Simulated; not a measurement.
**Single-point calculation of TaS2 (part 2 of 2)**

The same run, continued: TaS2 (P-3m1, 3 atoms in the cell); DFT, PBE, plane waves, PAW, spin-orbit coupling; cutoff 420 eV, 8×8×4 k-mesh, Gaussian smearing of 0.05 eV. The structure derives from an entry of the Crystallography Open Database. The settings are looser than a standard set-up, so the numbers are not reference values.

Geometry of the input (Å; fractional positions):
```
3.3781  0.0000  0.0000
-1.6891  2.9255  0.0000
0.0000  0.0000  6.8022
Ta 0.0000  0.0000  0.0000
S  0.3333  0.6667  0.2253
S  0.6667  0.3333  0.7747
```

**Log, continued**
```
iter 38 did not close the SCF: its close was put off for a magnetic moment that had not settled (scf_convergence_deferred on its scf_iter line)
SCF iter  38: F=-11762.041626 eV  HF=-11762.041626 eV  |F-HF|=8.57e-10  |Δ(HF+E_count)|=   4.84e-9  Δρ=3.80e-7  dr2=8.26e-11  dr2_m=4.34e-11  ethr=1.00e-12  |M|=1.64e-5 ∫|m|=1.95e-5 μB  |m|>n=0.0e0 m-floor=0.0e0 τ_xc=1.1e-11 mc-row=0.0e0  β_m=0.16  ⟨swp⟩=5.1  Hψ=6073  notcnv=0  κ⁻¹=4.8e-6(r=7)
iter 39 did not close the SCF: its close was put off for a magnetic moment that had not settled (scf_convergence_deferred on its scf_iter line)
SCF iter  39: F=-11762.041626 eV  HF=-11762.041626 eV  |F-HF|=6.84e-10  |Δ(HF+E_count)|=  1.86e-10  Δρ=3.59e-7  dr2=7.09e-11  dr2_m=4.04e-11  ethr=1.00e-12  |M|=1.52e-5 ∫|m|=1.79e-5 μB  |m|>n=0.0e0 m-floor=0.0e0 τ_xc=9.4e-12 mc-row=0.0e0  β_m=0.20  ⟨swp⟩=4.3  Hψ=4753  notcnv=0  κ⁻¹=3.4e-6(r=7)
SCF iter  40: F=-11762.041626 eV  HF=-11762.041626 eV  |F-HF|=2.00e-11  |Δ(HF+E_count)|=  7.39e-10  Δρ=1.80e-7  dr2=2.02e-11  dr2_m=7.65e-12  ethr=1.00e-12  |M|=2.17e-6 ∫|m|=3.42e-6 μB  |m|>n=0.0e0 m-floor=0.0e0 τ_xc=7.2e-13 mc-row=0.0e0  ⟨swp⟩=5.0  Hψ=6024  notcnv=0
WARN: the starting moments were not kept: the SCF closed with an absolute magnetisation of 3.4e-6 μB, where they sum to 1 μB in size (1 site). That is at most 0.1 of that sum. Measured as dr2_m measures the in/out step, that magnetisation stands 1.0e-12 eV from none, at or under the dr2_threshold of 1.0e-7 eV: it is no larger than a step whose dr2_m would equal this threshold. The system may hold no moment; this SCF shows only that its start led to no more than that. To try another start: raise the starting moments (crystal.atoms[].spin, magnetization.per_species, magnetization.initial_magnetization, or on a non-collinear deck that types none of these the spinor_matrix: blocks that start its atoms; where the total moment is fixed, keep their sum and leave initial_magnetization as it is; typed ones take the place of any that the run laid by itself, positive ones on a crystal's lanthanoids without a Hubbard term where scf.initial_density.shell_occupations: [] is typed) or, if the notice of its spin-set hold's release reads "site moments contracting" or "site moments show no strong build", lengthen the hold (scf.mixing.spin_hold: { on: { confirm: 4 } }). Each may lead to a state that holds a moment. A second SCF, from the converged charge density, with the starting moments and any scf.initial_density.shell_occupations laid on it anew, would have followed, and was not run: the deck does not ask for one (magnetization.retry_lost_moments is false, the default). To let it run, set magnetization.retry_lost_moments: true and run the deck again, where that key's refused combinations let it; where memory then withholds it, that run's warning says so.
SCF 1 converged in 40 iterations: F = -11762.041626 eV  dr2 = 2.02e-11
  greatest PAW one-centre occupation: 0.999 electrons in one spin orbital (limit 2), on the Ta atom at site 0 (counted from 0), in its partial waves of l = 0
```

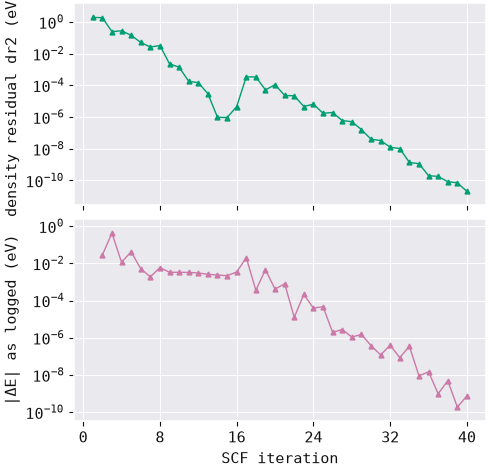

Figure 1. Convergence of the self-consistent field: density residual dr2 and size of the energy change against the SCF iteration. The residual falls unevenly and jumps up by a factor of two or more 3 times on the way down.

```
SCF converged after 40 iterations
Stability not checked: this state was not tested for a lower state beside it, because the mixer in use, unlike msr1, does not test its closes by its own steps (another_mixer; see scf.mixing.algorithm and scf.lower_state_search)
Magnetization: |M| = 0.0000 μB,  M = (-0.0000, +0.0000, -0.0000) μB
Absolute magnetization: 0.0000 μB (∫|m|, with the PAW one-centre terms)
  site 0: m = (-0.0000, +0.0000, -0.0000) μB, |m| = 0.0000 μB  (R = 1.02 Å)
  site 1: m = (+0.0000, +0.0000, -0.0000) μB, |m| = 0.0000 μB  (R = 1.02 Å)
  site 2: m = (-0.0000, -0.0000, -0.0000) μB, |m| = 0.0000 μB  (R = 1.02 Å)
Free energy (F): -11762.041626 eV
Harris-Foulkes:  -11762.041626 eV  (|F-HF|=2.00e-11)
Internal energy: -11762.038598 eV  (E = F + TS)
E sigma→0 (E₀):  -11762.040112 eV
Entropy (-TS):   -0.003027 eV (-1.009 meV/atom)
Fermi energy:    8.259309 eV
--- Per-component energies (eV) ---
  E_band       = -245.862836
  E_kinetic    = 578.602297
  E_local      = -1887.425727  (includes V_loc(G=0)·N_el)
  E_nonlocal   = 67.542375
  E_hartree    = 748.181522
  E_xc         = -412.335656
  E_vxc        = -378.636716  (∫ρ·V_xc dr)
  E_paw        = -9616.492441  (= ΣΔE_a)
  E_vpaw       = -122.308350  (= ΣTr[D̂ρ^β])
  E_aug_tail   = 0.000145  (compensation charges beyond the density's cutoff)
  E_ewald      = -1240.111114
  E_smearing   = -0.003027  (= −TS)
  E_closure    = 0.000000  (closes the sum)
  Σ components = -11762.041626   (vs F -11762.041626, Δ=0.00e0)
--- Forces (eV/Å), atoms counted from 1 ---
  atom   1  Ta    -0.00000000     0.00000000     0.00000000
  atom   2  S      0.00000000     0.00000000     0.03972178
  atom   3  S     -0.00000000    -0.00000000    -0.03972178
  max |Σ_I F_I| component: 1.39e-17 eV/Å
--- Stress (GPa, compression-positive) ---
        0.004832       0.000000       0.000000
        0.000000       0.004832       0.000000
        0.000000       0.000000       0.189382
  P = ⅓ Tr σ = 0.0663 GPa (0.663 kbar)
--- Band table (eV; the first three rows and the last of 35) ---
  k-point 0: bands = ["-60.4612", "-60.4612", "-33.3284", "-33.3284", "-24.6168", "-24.6168", "-24.5731", "-24.5731", "-6.3885", "-6.3885", "-4.8582", "-4.8582", "1.9378", "1.9378", "4.4087", "4.4087", "4.5008", "4.5008", "6.1944", "6.1944", "7.4702", "7.4702", "7.6008", "7.6008", "8.2440", "8.2440", "8.4096", "8.4097", "8.6498", "8.6498", "12.2155", "12.2155", "12.2548", "12.2548"]
  k-point 1: bands = ["-60.4612", "-60.4612", "-33.3284", "-33.3284", "-24.6168", "-24.6168", "-24.5731", "-24.5731", "-6.3624", "-6.3624", "-4.9078", "-4.9078", "2.1212", "2.1212", "4.4107", "4.4108", "4.5031", "4.5031", "5.6996", "5.6996", "7.4567", "7.4567", "7.5893", "7.5893", "8.3318", "8.3318", "8.4076", "8.4076", "8.8917", "8.8917", "12.2535", "12.2535", "12.2938", "12.2938"]
  k-point 2: bands = ["-60.4612", "-60.4612", "-33.3284", "-33.3284", "-24.6168", "-24.6168", "-24.5731", "-24.5731", "-6.3349", "-6.3349", "-4.9585", "-4.9585", "2.3357", "2.3357", "4.4128", "4.4128", "4.5055", "4.5055", "5.2535", "5.2535", "7.4449", "7.4449", "7.5779", "7.5779", "8.3554", "8.3554", "8.4056", "8.4056", "9.1069", "9.1069", "12.2920", "12.2920", "12.3327", "12.3327"]
  k-point 34: bands = ["-60.4486", "-60.4486", "-33.3833", "-33.3833", "-24.8091", "-24.8091", "-24.6367", "-24.6367", "-4.6121", "-4.6121", "-4.3710", "-4.3710", "2.4425", "2.4425", "3.1230", "3.1230", "3.6895", "3.6895", "4.5503", "4.5503", "4.6081", "4.6081", "5.1803", "5.1803", "8.9600", "8.9600", "10.0477", "10.0477", "10.3253", "10.3253", "12.3302", "12.3302", "13.4552", "13.4553"]
```

**File rho_z.tsv**
```
# z_ang	rho[e/angstrom^3]	m_x[e/angstrom^3]	m_y[e/angstrom^3]	m_z[e/angstrom^3]	m_norm[e/angstrom^3]
# format = dft-planar-average/11
# lattice	3.378130140	0.000000000	0.000000000
# lattice	-1.689065070	2.925546519	0.000000000
# lattice	0.000000000	0.000000000	6.802219712
# sites	3
# site	73	0.000000000	0.000000000	0.000000000
# site	16	-0.000000000	1.950364346	1.532333811
# site	16	1.689065070	0.975182173	5.269885900
0.000000	9.611790e-1	-3.182836e-22	1.155066e-21	-9.825536e-8	3.247946e-7
0.141713	9.482041e-1	1.187706e-21	-1.883502e-21	-9.262466e-8	3.205230e-7
0.283426	8.950749e-1	2.437828e-21	-4.465902e-21	-1.016048e-7	3.133287e-7
0.425139	7.872607e-1	3.339233e-21	-5.091756e-21	-1.352890e-7	3.089016e-7
0.566852	6.488548e-1	4.138155e-21	-3.768037e-21	-1.791787e-7	2.986891e-7
0.708565	5.313772e-1	5.330685e-21	-1.708174e-21	-2.064091e-7	2.767614e-7
0.850277	4.693019e-1	6.943710e-21	4.365675e-22	-1.793741e-7	2.495895e-7
0.991990	4.556947e-1	8.986490e-21	2.317071e-21	-1.200041e-7	2.297959e-7
1.133703	4.559029e-1	1.118886e-20	3.878144e-21	-7.524857e-8	2.451806e-7
1.275416	4.452366e-1	1.331006e-20	5.082818e-21	-5.903983e-8	2.671906e-7
1.417129	4.240890e-1	1.509049e-20	5.998450e-21	-5.792453e-8	2.604968e-7
1.558842	4.027829e-1	1.610509e-20	6.294224e-21	-6.454538e-8	2.238706e-7
1.700555	3.859021e-1	1.620148e-20	6.143884e-21	-8.260598e-8	1.834016e-7
1.842268	3.650772e-1	1.524109e-20	5.644876e-21	-9.461993e-8	1.624831e-7
1.983981	3.281868e-1	1.317633e-20	5.143288e-21	-7.505533e-8	1.362384e-7
2.125694	2.724249e-1	1.018459e-20	4.541785e-21	-3.136079e-8	1.024270e-7
2.267407	2.074429e-1	6.672320e-21	3.564563e-21	4.920887e-9	8.003999e-8
2.409119	1.467756e-1	3.203290e-21	2.095145e-21	2.040255e-8	8.014205e-8
2.550832	9.884518e-2	4.835174e-22	3.521951e-22	2.314471e-8	8.795444e-8
2.692545	6.492102e-2	-1.114078e-21	-1.371217e-21	2.935025e-8	9.965124e-8
2.834258	4.233479e-2	-1.698322e-21	-2.750467e-21	5.530790e-8	1.219474e-7
2.975971	2.800072e-2	-1.633437e-21	-3.314791e-21	1.061547e-7	1.554091e-7
3.117684	1.936719e-2	-1.297344e-21	-2.702254e-21	1.688568e-7	1.822754e-7
3.259397	1.483679e-2	-8.414383e-22	-1.008511e-21	2.193196e-7	2.194525e-7
3.401110	1.340077e-2	-2.716703e-22	1.299639e-21	2.384472e-7	2.385256e-7
3.542823	1.483679e-2	3.234391e-22	3.435112e-21	2.193196e-7	2.194525e-7
3.684536	1.936719e-2	8.937171e-22	4.702134e-21	1.688568e-7	1.822754e-7
3.826249	2.800072e-2	1.339795e-21	4.711684e-21	1.061547e-7	1.554091e-7
3.967961	4.233479e-2	1.532652e-21	3.551937e-21	5.530790e-8	1.219474e-7
4.109674	6.492102e-2	1.041478e-21	1.718100e-21	2.935025e-8	9.965124e-8
4.251387	9.884518e-2	-5.281843e-22	-2.591028e-22	2.314471e-8	8.795444e-8
4.393100	1.467756e-1	-3.199371e-21	-2.101096e-21	2.040255e-8	8.014205e-8
4.534813	2.074429e-1	-6.663023e-21	-3.597673e-21	4.920887e-9	8.003999e-8
4.676526	2.724249e-1	-1.014133e-20	-4.666201e-21	-3.136079e-8	1.024270e-7
4.818239	3.281868e-1	-1.309733e-20	-5.430142e-21	-7.505533e-8	1.362384e-7
4.959952	3.650772e-1	-1.514960e-20	-6.036218e-21	-9.461993e-8	1.624831e-7
5.101665	3.859021e-1	-1.615791e-20	-6.510486e-21	-8.260598e-8	1.834016e-7
5.243378	4.027829e-1	-1.603030e-20	-6.659436e-21	-6.454538e-8	2.238706e-7
5.385091	4.240890e-1	-1.496120e-20	-6.296568e-21	-5.792453e-8	2.604968e-7
5.526804	4.452366e-1	-1.321257e-20	-5.077327e-21	-5.903983e-8	2.671906e-7
5.668516	4.559029e-1	-1.119114e-20	-3.472688e-21	-7.524857e-8	2.451806e-7
5.810229	4.556947e-1	-9.077480e-21	-1.704406e-21	-1.200041e-7	2.297959e-7
5.951942	4.693019e-1	-7.127034e-21	8.699183e-23	-1.793741e-7	2.495895e-7
6.093655	5.313772e-1	-5.463022e-21	1.800818e-21	-2.064091e-7	2.767614e-7
6.235368	6.488548e-1	-4.159524e-21	3.329264e-21	-1.791787e-7	2.986891e-7
6.377081	7.872607e-1	-3.256013e-21	4.196885e-21	-1.352890e-7	3.089016e-7
6.518794	8.950749e-1	-2.527910e-21	4.268838e-21	-1.016048e-7	3.133287e-7
6.660507	9.482041e-1	-1.629954e-21	3.379090e-21	-9.262466e-8	3.205230e-7
```

**File v_z.tsv**
```
# z_ang	v_es[eV]	v_tot[eV]	b_x[eV]	b_y[eV]	b_z[eV]
# format = dft-planar-average/11
# xc	pbe
# density_cutoff_ev	1680
# datasets	Ta=:simpson_from_first_knot:soft	S=:simpson_from_first_knot:soft
# lattice	3.378130140	0.000000000	0.000000000
# lattice	-1.689065070	2.925546519	0.000000000
# lattice	0.000000000	0.000000000	6.802219712
# sites	3
# site	73	0.000000000	0.000000000	0.000000000
# site	16	-0.000000000	1.950364346	1.532333811
# site	16	1.689065070	0.975182173	5.269885900
0.000000	-8.194428e0	-2.173012e1	-2.214776e-22	-2.426396e-23	1.631307e-7
0.141713	-7.575967e0	-2.104858e1	8.646335e-23	-3.323428e-22	1.625606e-7
0.283426	-5.886460e0	-1.916841e1	8.722160e-23	-1.301431e-22	8.908222e-7
0.425139	-3.583054e0	-1.653773e1	-3.216813e-24	-1.144267e-22	1.102341e-6
0.566852	-1.256890e0	-1.380796e1	-5.955700e-23	-5.110138e-23	1.698501e-6
0.708565	4.715229e-1	-1.168957e1	-1.285691e-22	-6.617445e-23	1.780884e-6
0.850277	1.206414e0	-1.069145e1	-2.647897e-22	-1.191140e-22	1.639170e-6
0.991990	1.162296e0	-1.061977e1	-3.962655e-22	-2.143317e-22	7.938963e-7
1.133703	8.826185e-1	-1.097887e1	-2.215465e-22	5.716737e-23	-4.672415e-8
1.275416	7.868771e-1	-1.127862e1	-3.674520e-22	2.301400e-22	-3.564237e-7
1.417129	9.584842e-1	-1.118882e1	-7.922552e-23	-2.558745e-22	-2.380303e-7
1.558842	1.317799e0	-1.065371e1	3.477835e-22	-2.801385e-22	4.168463e-8
1.700555	1.897191e0	-9.610396e0	1.132318e-22	-3.161668e-23	2.601324e-7
1.842268	2.858002e0	-7.960934e0	1.257315e-22	-1.801416e-22	8.669834e-7
1.983981	4.437991e0	-5.594779e0	6.764499e-23	-1.599216e-22	4.687334e-7
2.125694	6.615298e0	-2.643153e0	-2.426396e-23	-5.367483e-23	3.654593e-8
2.267407	8.863297e0	4.466939e-1	-2.757269e-23	-4.043994e-23	-7.008034e-7
2.409119	1.056733e1	3.056735e0	2.470513e-22	6.764499e-23	-5.388071e-7
2.550832	1.161584e1	5.011245e0	-3.128581e-22	3.121228e-22	-3.331519e-6
2.692545	1.226519e1	6.489003e0	-2.420882e-22	2.588156e-22	-4.543208e-6
2.834258	1.267668e1	7.647553e0	-9.990504e-23	7.389480e-23	-9.012648e-7
2.975971	1.293117e1	8.496284e0	6.924191e-22	-8.212984e-22	1.111177e-5
3.117684	1.308253e1	9.185278e0	5.742357e-22	-7.196931e-22	1.011956e-5
3.259397	1.316206e1	9.715717e0	4.941026e-22	-8.558562e-22	8.824707e-6
3.401110	1.318691e1	9.872109e0	1.088202e-21	-1.433044e-21	1.868558e-5
3.542823	1.316206e1	9.715717e0	5.380350e-22	-5.205723e-22	8.824707e-6
3.684536	1.308253e1	9.185278e0	6.544377e-22	-8.935159e-22	1.011956e-5
3.826249	1.293117e1	8.496284e0	7.114672e-22	-9.316811e-22	1.111177e-5
3.967961	1.267668e1	7.647553e0	-8.455624e-23	-6.948317e-23	-9.012648e-7
4.109674	1.226519e1	6.489003e0	-2.149751e-22	3.055054e-22	-4.543208e-6
4.251387	1.161584e1	5.011245e0	-3.593640e-22	2.919028e-22	-3.331519e-6
4.393100	1.056733e1	3.056735e0	1.623112e-22	6.102755e-23	-5.388071e-7
4.534813	8.863297e0	4.466939e-1	-1.213198e-22	-7.352717e-24	-7.008034e-7
4.676526	6.615298e0	-2.643153e0	-1.042248e-22	1.029380e-23	3.654593e-8
4.818239	4.437991e0	-5.594779e0	1.599216e-22	-9.411477e-23	4.687334e-7
4.959952	2.858002e0	-7.960934e0	9.558532e-23	-8.014461e-23	8.669834e-7
5.101665	1.897191e0	-9.610396e0	2.428235e-22	6.690972e-23	2.601324e-7
5.243378	1.317799e0	-1.065371e1	4.957569e-22	-1.985233e-23	4.168463e-8
5.385091	9.584842e-1	-1.118882e1	2.220520e-22	-2.297724e-22	-2.380303e-7
5.526804	7.868771e-1	-1.127862e1	-8.437242e-23	2.871236e-22	-3.564237e-7
5.668516	8.826185e-1	-1.097887e1	2.536687e-23	-3.805031e-23	-4.672415e-8
5.810229	1.162296e0	-1.061977e1	-1.272020e-22	4.117521e-23	7.938963e-7
5.951942	1.206414e0	-1.069145e1	1.227904e-22	7.977697e-23	1.639170e-6
6.093655	4.715229e-1	-1.168957e1	7.747925e-23	2.121259e-22	1.780884e-6
6.235368	-1.256890e0	-1.380796e1	9.926167e-24	1.407586e-22	1.698501e-6
6.377081	-3.583054e0	-1.653773e1	-3.713122e-23	1.540854e-22	1.102341e-6
6.518794	-5.886460e0	-1.916841e1	4.124874e-22	-7.621550e-23	8.908222e-7
6.660507	-7.575967e0	-2.104858e1	-5.761543e-23	1.356576e-22	1.625606e-7
```

**Key numbers**

```tsv
quantity	value
outcome	converged
space group (tolerance 0.01 Å)	P-3m1 (164)
electrons treated	25
free energy	−11762.0416 eV
Fermi energy	8.259 eV
net moment of the cell	0.00 μB
integrated absolute moment	0.00 μB
pressure	0.07 GPa
largest force (length of the vector)	0.040 eV/Å
wall time	36 s (CPU time 2.3 min)
peak memory	0.61 GiB
```

Settings noted for this run: kpoints.mp_grid.grid = [8, 8, 4], scf.mixing.algorithm = "anderson", scf.mixing.beta = 0.05. These settings are looser than, or depart from, a standard set-up, so the numbers are not reference values for this system. The program warns: starting moments were lost or changed; the SCF threshold is looser than advised for the printed stress.

Hardware used: 4 threads of Arm Neoverse V1. The host was shared with other jobs. The program was a development build.
